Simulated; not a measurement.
# Nb₄N₃: a changed input and its effect

System: Nb₄N₃ (I4/mmm, 7 atoms in the cell).
Method of the first run: DFT PBE, scalar-relativistic, plane waves, PAW, no spin polarisation.

The structure derives from a Materials Project entry. Text and figures count atoms from 1; the logs count them from 0 in places.

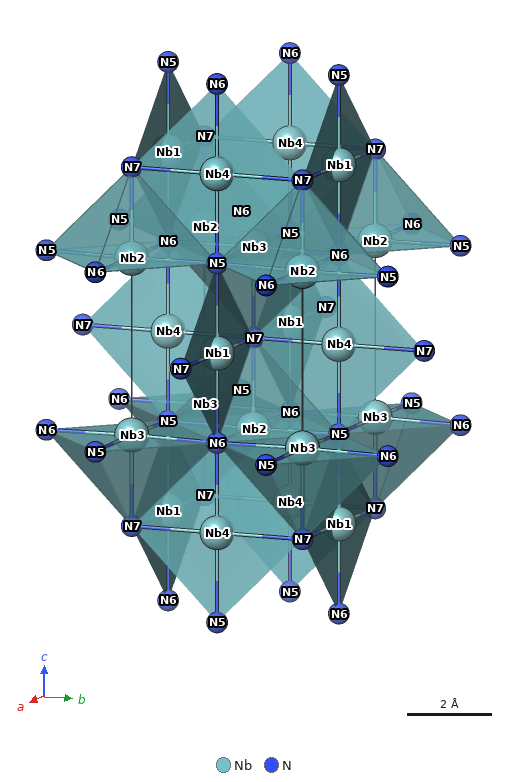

The structure (polyhedral view of the cell 2 times as large as that of the calculation, set on its symmetry axes, seen slightly off an axis; polyhedra are completed across the faces of the cell; atoms are numbered from 1 in the order of the input).

Input file, the first run:
```yaml
crystal:
  lattice:
    - [-2.214605, 2.214605, 4.355904]
    - [2.214605, -2.214605, 4.355904]
    - [2.214605, 2.214605, -4.355904]
  atoms:
    - { symbol: Nb, position: [0.0, 0.5, 0.5] }
    - { symbol: Nb, position: [0.746122, 0.746122, 0.0] }
    - { symbol: Nb, position: [0.253878, 0.253878, 0.0] }
    - { symbol: Nb, position: [0.5, 0.0, 0.5] }
    - { symbol: "N", position: [0.25, 0.75, 0.5] }
    - { symbol: "N", position: [0.75, 0.25, 0.5] }
    - { symbol: "N", position: [0.0, 0.0, 0.0] }
basis:
  ecutwfc: 420
kpoints:
  mp_grid: { grid: [6, 6, 6] }
hamiltonian:
  xc: pbe
scf:
  occupations: { method: gaussian, width: 0.1 }
  lower_state_search: "off"
output:
  forces: true
  stress: true
  eigenvalues: true
```

Launched with:
```bash
dft run input.yaml --threads 1 --pin off --max-ram 2560MiB --backend cpu --events-out ev --progress --plain --runs-dir out
```

Hardware: 1 thread of Arm Neoverse V1, 24 GiB of memory available, shared host.

Output, shortened to warnings, some set-up lines, iterations and results (the first run):
```
Basis set: ecut = 420 eV, 1671 PW (Γ), exchange–correlation on 72×72×72 points (8 copies of the dense FFT grid, shifted against one another)
Symmetry: 16 space group operations
k-points: 30 of 216
Initial density: superposition of atomic densities (neutral atoms: chi_scale 0, normalization atom), corrected by the library's trained network
[...]
SCF iter   1: F=—  HF=-19368.131586 eV  |F-HF|=—  |Δ(HF+E_count)|=         —  Δρ=7.91e-3  dr2=6.49e-2  ethr=1.77e-3  ⟨swp⟩=4.5  Hψ=4689  notcnv=0
SCF iter   2: F=—  HF=-19368.122912 eV  |F-HF|=—  |Δ(HF+E_count)|=   8.67e-3  Δρ=4.27e-3  dr2=1.69e-2  ethr=9.69e-5  ⟨swp⟩=1.0  Hψ=1470  notcnv=0  defer=1
SCF iter   3: F=—  HF=-19368.120311 eV  |F-HF|=—  |Δ(HF+E_count)|=   2.60e-3  Δρ=7.28e-4  dr2=4.17e-4  ethr=2.52e-5  ⟨swp⟩=2.1  Hψ=1404  notcnv=0  defer=1
SCF iter   4: F=—  HF=-19368.120254 eV  |F-HF|=—  |Δ(HF+E_count)|=   5.71e-5  Δρ=1.76e-4  dr2=2.28e-5  ethr=6.23e-7  ⟨swp⟩=2.6  Hψ=1877  notcnv=0  defer=1
SCF iter   5: F=—  HF=-19368.120194 eV  |F-HF|=—  |Δ(HF+E_count)|=   6.00e-5  Δρ=5.48e-5  dr2=2.73e-6  ethr=3.40e-8  ⟨swp⟩=2.0  Hψ=1682  notcnv=0  defer=1
SCF iter   6: F=—  HF=-19368.120194 eV  |F-HF|=—  |Δ(HF+E_count)|=   4.88e-7  Δρ=1.16e-5  dr2=1.98e-7  ethr=4.07e-9  ⟨swp⟩=2.0  Hψ=1637  notcnv=0  defer=1
SCF iter   7: F=-19368.120193 eV  HF=-19368.120193 eV  |F-HF|=8.33e-9  |Δ(HF+E_count)|=   3.24e-8  Δρ=3.05e-6  dr2=1.33e-8  ethr=1.49e-10  ⟨swp⟩=8.9  Hψ=4341  notcnv=0
SCF 1 converged in 7 iterations: F = -19368.120193 eV  dr2 = 1.33e-8
SCF converged after 7 iterations
Free energy (F): -19368.120193 eV
Harris-Foulkes:  -19368.120193 eV  (|F-HF|=8.33e-9)
Internal energy: -19368.107474 eV  (E = F + TS)
E sigma→0 (E₀):  -19368.113834 eV
Entropy (-TS):   -0.012719 eV (-1.817 meV/atom)
Fermi energy:    18.759998 eV
--- Per-component energies (eV) ---
  E_band       = -170.290187
  E_kinetic    = 1971.270151
  E_local      = -3079.455877  (includes V_loc(G=0)·N_el)
  E_nonlocal   = 609.166188
  E_hartree    = 948.323381
  E_xc         = -884.819755
  E_vxc        = -1084.524009  (∫ρ·V_xc dr)
  E_paw        = -12672.638679  (= ΣΔE_a)
  E_vpaw       = -483.392894  (= ΣTr[D̂ρ^β])
  E_aug_tail   = 0.000289  (compensation charges beyond the density's cutoff)
  E_ewald      = -6259.953171
  E_smearing   = -0.012719  (= −TS)
  E_closure    = -0.000000  (closes the sum)
  Σ components = -19368.120193   (vs F -19368.120193, Δ=0.00e0)
--- Forces (eV/Å), atoms counted from 1 ---
  atom   1  Nb     0.00000000     0.00000000     0.00000000
  atom   2  Nb     0.00000000     0.00000000     0.01633828
  atom   3  Nb     0.00000000    -0.00000000    -0.01633828
  atom   4  Nb     0.00000000     0.00000000     0.00000000
  atom   5  N      0.00000000     0.00000000     0.00000000
  atom   6  N      0.00000000     0.00000000     0.00000000
  atom   7  N     -0.00000000     0.00000000    -0.00000000
  max |Σ_I F_I| component: 3.47e-18 eV/Å
--- Stress (GPa, compression-positive) ---
       -5.042647       0.000000       0.000000
        0.000000      -5.042647       0.000000
       -0.000000      -0.000000      -5.130966
  P = ⅓ Tr σ = -5.0721 GPa (-50.721 kbar)
```

The second run used a changed input.

The two runs side by side:

| quantity | the first run | the second run |
| --- | --- | --- |
| outcome | converged | converged |
| free energy per atom (eV) | −2766.8743 | −2766.8743 |
| energy per atom, smearing taken to zero (eV) | −2766.8734 | −2766.8734 |
| gap on the mesh (eV) | 0.00 | 0.00 |
| pressure (GPa) | −5.07 | −5.07 |
| largest force (eV/Å) | 0.016 | 0.016 |
| SCF iterations | 7 | 13 |
| irreducible k-points | 30 | 30 |
| plane waves at Γ | 1671 | 1671 |
| net moment of the cell (μB) | – | 0.00 |
| absolute moment of the cell (μB) | – | 0.00 |
| wall time (shared host) | 5.5 s | 14 s |

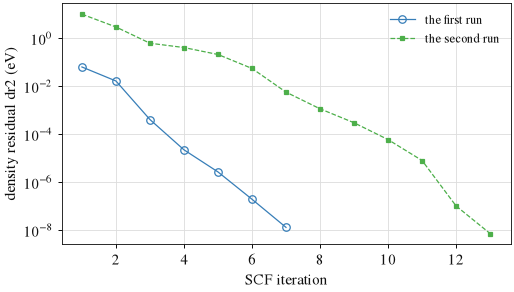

Convergence of the two runs: density residual dr2 against the SCF iteration. The first run takes 7 iterations in all, and the second run takes 13.

What was changed in the input?

The change (lines with − go, lines with + come):
```diff
+  populations: true
+magnetization:
+  spin_polarized: true
```

The energy is the same within 0.01 meV per atom. With spin allowed, the absolute moment of the cell comes to 0.00 μB. No starting moments were typed, and not all magnetic orders were tried. The SCF takes 13 iterations against 7. On the same kind of shared host the second run took about 2.6 times as long. The two runs start from different initial densities, which also moves the count.

Output, shortened to warnings, some set-up lines, iterations and results (the second run):
```
Basis set: ecut = 420 eV, 1671 PW (Γ), exchange–correlation on 72×72×72 points (8 copies of the dense FFT grid, shifted against one another)
Symmetry: 16 space group operations
k-points: 30 of 216
Initial density: superposition of atomic densities (chi_scale 0.1, normalization cell, long waves kept (reshape's long-wave potential 0.01 eV rms))
[...]
SCF iter   1: F=—  HF=-19370.903053 eV  |F-HF|=—  |Δ(HF+E_count)|=         —  Δρ=4.58e-2 (↑4.58e-2 ↓4.58e-2)  dr2=1.03e1  dr2_m=0.00e0  M=0.000 μB ∫|m|=0.000 μB  β_m=0.30  …
SCF iter   2: F=—  HF=-19368.987126 eV  |F-HF|=—  |Δ(HF+E_count)|=    1.92e0  Δρ=2.63e-2 (↑2.63e-2 ↓2.63e-2)  dr2=3.02e0  dr2_m=0.00e0  M=0.000 μB ∫|m|=0.000 μB  β_m=0.45  …
SCF iter   3: F=—  HF=-19363.194133 eV  |F-HF|=—  |Δ(HF+E_count)|=    5.79e0  Δρ=4.61e-2 (↑4.45e-2 ↓4.61e-2)  dr2=6.34e-1  dr2_m=1.49e0  M=5.759 μB ∫|m|=5.759 μB  …
SCF iter   4: F=—  HF=-19367.266878 eV  |F-HF|=—  |Δ(HF+E_count)|=         —  Δρ=3.91e-2 (↑3.91e-2 ↓3.29e-2)  dr2=4.19e-1  dr2_m=9.14e-1  M=1.215 μB ∫|m|=1.263 μB  β_m=0.45  …
SCF iter   5: F=—  HF=-19367.749683 eV  |F-HF|=—  |Δ(HF+E_count)|=   4.83e-1  Δρ=2.52e-2 (↑2.52e-2 ↓2.12e-2)  dr2=2.15e-1  dr2_m=3.81e-1  M=0.806 μB ∫|m|=0.865 μB  β_m=0.72  …
SCF iter   6: F=—  HF=-19368.124423 eV  |F-HF|=—  |Δ(HF+E_count)|=   3.75e-1  Δρ=3.99e-3 (↑3.23e-3 ↓3.99e-3)  dr2=5.63e-2  dr2_m=3.73e-3  M=0.089 μB ∫|m|=0.139 μB  β_m=0.68  …
SCF iter   7: F=—  HF=-19368.120756 eV  |F-HF|=—  |Δ(HF+E_count)|=   3.67e-3  Δρ=1.48e-3 (↑1.47e-3 ↓1.48e-3)  dr2=5.79e-3  dr2_m=1.06e-3  M=0.022 μB ∫|m|=0.059 μB  β_m=0.84  …
SCF iter   8: F=—  HF=-19368.120554 eV  |F-HF|=—  |Δ(HF+E_count)|=         —  Δρ=4.67e-4 (↑4.67e-4 ↓4.67e-4)  dr2=1.17e-3  dr2_m=0.00e0  M=0.000 μB ∫|m|=0.000 μB  β_m=0.84  …
SCF iter   9: F=—  HF=-19368.120363 eV  |F-HF|=—  |Δ(HF+E_count)|=   1.90e-4  Δρ=2.63e-4 (↑2.63e-4 ↓2.63e-4)  dr2=3.06e-4  dr2_m=0.00e0  M=0.000 μB ∫|m|=0.000 μB  β_m=0.75  …
SCF iter  10: F=—  HF=-19368.120305 eV  |F-HF|=—  |Δ(HF+E_count)|=   5.87e-5  Δρ=8.85e-5 (↑8.85e-5 ↓8.85e-5)  dr2=6.08e-5  dr2_m=0.00e0  M=0.000 μB ∫|m|=0.000 μB  β_m=0.88  …
SCF iter  11: F=—  HF=-19368.120195 eV  |F-HF|=—  |Δ(HF+E_count)|=   1.10e-4  Δρ=3.01e-5 (↑3.01e-5 ↓3.01e-5)  dr2=8.17e-6  dr2_m=0.00e0  M=0.000 μB ∫|m|=0.000 μB  β_m=0.74  …
SCF iter  12: F=—  HF=-19368.120193 eV  |F-HF|=—  |Δ(HF+E_count)|=   1.61e-6  Δρ=5.31e-6 (↑5.31e-6 ↓5.31e-6)  dr2=1.04e-7  dr2_m=0.00e0  M=0.000 μB ∫|m|=0.000 μB  β_m=0.80  …
SCF iter  13: F=-19368.120193 eV  HF=-19368.120193 eV  |F-HF|=1.94e-9  |Δ(HF+E_count)|=   1.77e-8  Δρ=1.52e-6 (↑1.52e-6 ↓1.52e-6)  dr2=7.37e-9  dr2_m=0.00e0  M=0.000 μB …
SCF 1 converged in 13 iterations: F = -19368.120193 eV  dr2 = 7.37e-9
SCF converged after 13 iterations
Magnetization: 0.0000 μB (33.5000 up, 33.5000 down)
Absolute magnetization: 0.0000 μB (∫|ρ↑−ρ↓|)
Spin contamination: 0.0000 ħ² per cell (⟨S²⟩ above its minimum at these occupations)
Per-site moments (μB) at R_I (Å): [(0.0, 0.8984052), (0.0, 0.9123412614623999), (0.0, 0.9123412614623999), (0.0, 0.8984052), (0.0, 0.8984052), (0.0, 0.8984052), (0.0, 0.9123412614623999)]
Free energy (F): -19368.120193 eV
Harris-Foulkes:  -19368.120193 eV  (|F-HF|=1.94e-9)
Internal energy: -19368.107474 eV  (E = F + TS)
E sigma→0 (E₀):  -19368.113834 eV
Entropy (-TS):   -0.012719 eV (-1.817 meV/atom)
Fermi energy:    18.759997 eV
--- Per-component energies (eV) ---
  E_band       = -170.290072
  E_kinetic    = 1971.270004
  E_local      = -3079.454930  (includes V_loc(G=0)·N_el)
  E_nonlocal   = 609.166105
  E_hartree    = 948.322610
  E_xc         = -884.819747
  E_vxc        = -1084.523995  (∫ρ·V_xc dr)
  E_paw        = -12672.638633  (= ΣΔE_a)
  E_vpaw       = -483.392884  (= ΣTr[D̂ρ^β])
  E_aug_tail   = 0.000289  (compensation charges beyond the density's cutoff)
  E_ewald      = -6259.953171
  E_smearing   = -0.012719  (= −TS)
  E_closure    = -0.000000  (closes the sum)
  Σ components = -19368.120193   (vs F -19368.120193, Δ=0.00e0)
--- Forces (eV/Å), atoms counted from 1 ---
  atom   1  Nb     0.00000000     0.00000000     0.00000000
  atom   2  Nb     0.00000000    -0.00000000     0.01630434
  atom   3  Nb     0.00000000     0.00000000    -0.01630434
  atom   4  Nb     0.00000000     0.00000000     0.00000000
  atom   5  N      0.00000000    -0.00000000     0.00000000
  atom   6  N      0.00000000    -0.00000000     0.00000000
  atom   7  N     -0.00000000     0.00000000    -0.00000000
  max |Σ_I F_I| component: 6.94e-18 eV/Å
--- Stress (GPa, compression-positive) ---
       -5.042615       0.000000      -0.000000
        0.000000      -5.042615      -0.000000
       -0.000000      -0.000000      -5.131104
  P = ⅓ Tr σ = -5.0721 GPa (-50.721 kbar)
--- Löwdin populations: 7 sites ---
  site symbol       q [e]    m [muB]
     0     Nb     12.5507     0.0000
     1     Nb     12.3941     0.0000
     2     Nb     12.3941     0.0000
     3     Nb     12.5507     0.0000
     4      N      5.6149     0.0000
     5      N      5.6149     0.0000
     6      N      5.6083     0.0000
  spilling = 0.004065 (of n_electrons = 67.000000)
```

For both runs: The cell is under a tension of 5.1 GPa at this level, so it is not at its volume of zero pressure. For the first run: The cell holds an odd number of electrons but the run has no spin polarisation. For the second run: Warnings: spin is on but no starting moments are given.
